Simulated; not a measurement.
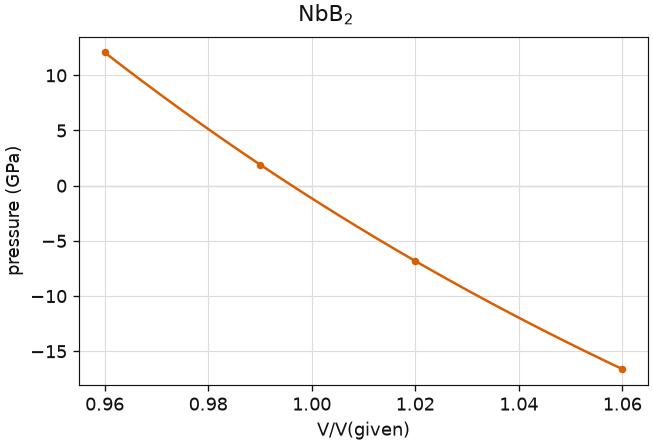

The figure shows the pressure against V/V(given) for NbB₂, space group P6/mmm (No. 191).

Starting cell:
```yaml
crystal:
  lattice:
    - [3.11000, 0.00000, 0.00000]
    - [-1.55500, 2.69330, 0.00000]
    - [0.00000, 0.00000, 3.27000]
  atoms:
    - { symbol: Nb, position: [0.00000, 0.00000, 0.00000] }
    - { symbol: B, position: [0.33333, 0.66667, 0.50000] }
    - { symbol: B, position: [0.66667, 0.33333, 0.50000] }
```

Calculation: periodic Kohn-Sham DFT of a crystal at fixed atoms, scaled to the stated factor times the given cell; pressure positive in compression. Level: PBEsol.

```
       setting            value
        method  frozen-core PAW
    relativity           scalar
        k mesh         15×15×13
   occupations      Fermi–Dirac
smearing width          0.08 eV
   wave cutoff           420 eV
       PAW set           soft_2
```

V(given) is 9.13 Å³/atom.

From this curve and the settings, what does the calculation give for the largest field gradient Vzz at the same points?

The largest field gradient Vzz falls from 4.476 1e21 V/m² at V/V(given) 0.96 to 4.149 1e21 V/m² at 1.06.

```json
{"V/V(given)": "0.96", "largest field gradient Vzz (1e21 V/m²)": "4.476"}
{"V/V(given)": "0.99", "largest field gradient Vzz (1e21 V/m²)": "4.375"}
{"V/V(given)": "1.02", "largest field gradient Vzz (1e21 V/m²)": "4.276"}
{"V/V(given)": "1.06", "largest field gradient Vzz (1e21 V/m²)": "4.149"}
```

Limits of the calculation: PAW files made with PBE; field gradient without spin-orbit coupling on heavy atoms; no gap: field gradients move with the k mesh; the atomic fractions, and in a volume scan the shape, are frozen while scaling, which makes layered, chain and framework solids too stiff.

Cost: 4 timed runs behind this (inputs of 3 atoms) took 5.7 to 7.6 s of wall time each, on one thread of Arm Neoverse V1. Launch command: `dft run input.yaml --threads 1 --pin off --max-ram 4096MiB --backend cpu --events-out ev --progress --plain --runs-dir out`. The hosts were shared, and the program was a development build.
